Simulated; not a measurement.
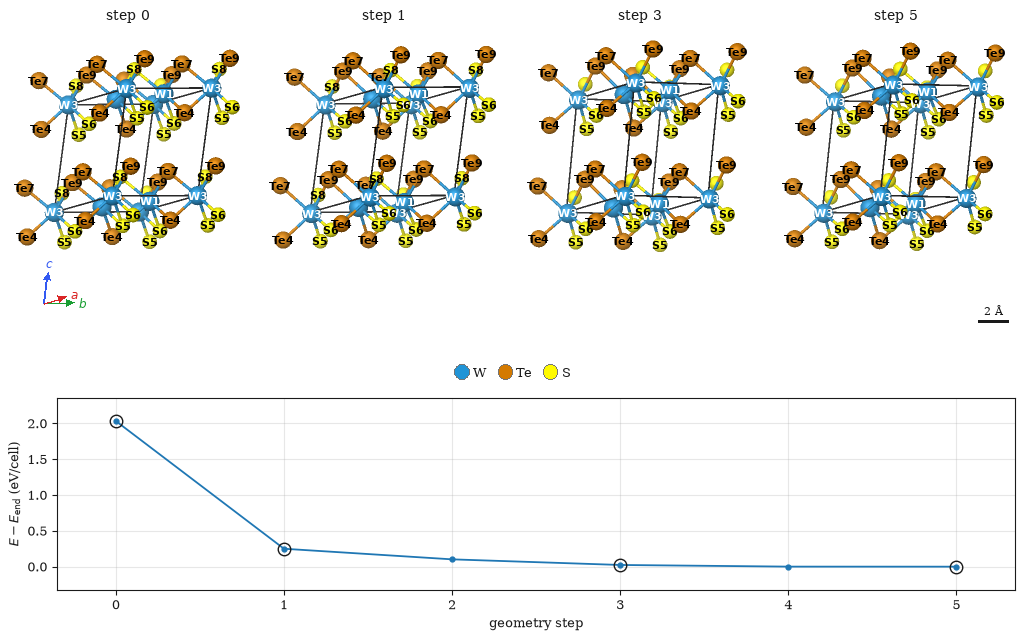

Frames of a relaxation of solid TeWS (set up in P1), marked on the history of the run. A ball-and-stick model of the cell of the calculation, reduced to other axes, seen from a free direction. Lengths and directions refer to the drawn axes.

Case: 3 of 6 S sites taken by Te, cell and atoms relaxed.

Computed with DFT r2SCAN, scalar-relativistic, plane waves, PAW. Set-up: plane-wave cutoff 500 eV; k-point mesh 6 × 6 × 4; occupations gaussian; smearing width 0.02 eV; no spin polarisation; cell and atoms relaxed; force threshold 0.015 eV/Å; at most 60 steps.

> What happens along the run?

The run was cut off at its time limit before it had confirmed the relaxation, so the last structure need not be the relaxed one. The largest move relative to the cell is that of an S atom, 0.27 Å along [0 1 −2]. Largest moves by element: S 0.27 Å, Te 0.20 Å, W 0.13 Å. Cell: a 5.842 → 5.826 Å (−0.3 %), b 5.842 → 5.822 Å (−0.3 %), c 7.276 → 7.520 Å (+3.4 %), α 82.3° → 85.6°. Volume +2.5 %. Some distances before and after: Te–W 2.569 → 2.741 Å, S–W 2.568 → 2.401 Å, W–W 3.373 → 3.213 Å. Bond angles that change, for instance: W–Te–W 82.1° → 75.1°, S–W–S 82.1° → 88.1°, Te–W–Te 82.1° → 76.3°. The space group stays P1 (No. 1). After 5 geometry steps the energy has fallen by 2.033 eV per cell of the calculation. Largest force component: 3.8 eV/Å at the start, 0.025 eV/Å at the end. Pressure: 3.32 GPa at the start and −0.02 GPa at the end. From step 0 to 1: a Te atom moves most (0.20 Å), volume +1.4 %, energy −1.783 eV per cell of the calculation. From step 1 to 3: a Te atom moves most (0.23 Å), volume +0.8 %, energy −0.227 eV per cell of the calculation. From step 3 to 5: an S atom moves most (0.06 Å), volume +0.3 %, energy −23.8 meV per cell of the calculation.

```csv
step,"E − E(0), meV/atom","largest force component, eV/Å","pressure, GPa","volume, Å³/atom"
0,0.00,3.7800,3.32,23.021
1,-198.10,1.5270,-4.00,23.354
2,-214.55,1.0156,0.21,23.852
3,-223.27,0.2536,0.73,23.545
4,-225.84,0.0423,0.07,23.617
5,-225.92,0.0246,-0.02,23.604
```

Limits of the set-up: layers or molecules are held without a dispersion correction, so any spacing between them is unreliable.

The r2SCAN cell relaxation behind this (9 atoms in its input) was stopped at its time limit after 11 min of wall time on 2 threads of Intel Xeon Platinum 8488C (Sapphire Rapids), with a peak memory of 1.5 GiB. Command: `dft run input.yaml --threads 2 --pin off --max-ram 5120MiB --backend cpu --events-out ev --progress --plain --runs-dir out`. The host was shared, and the program was a development build.
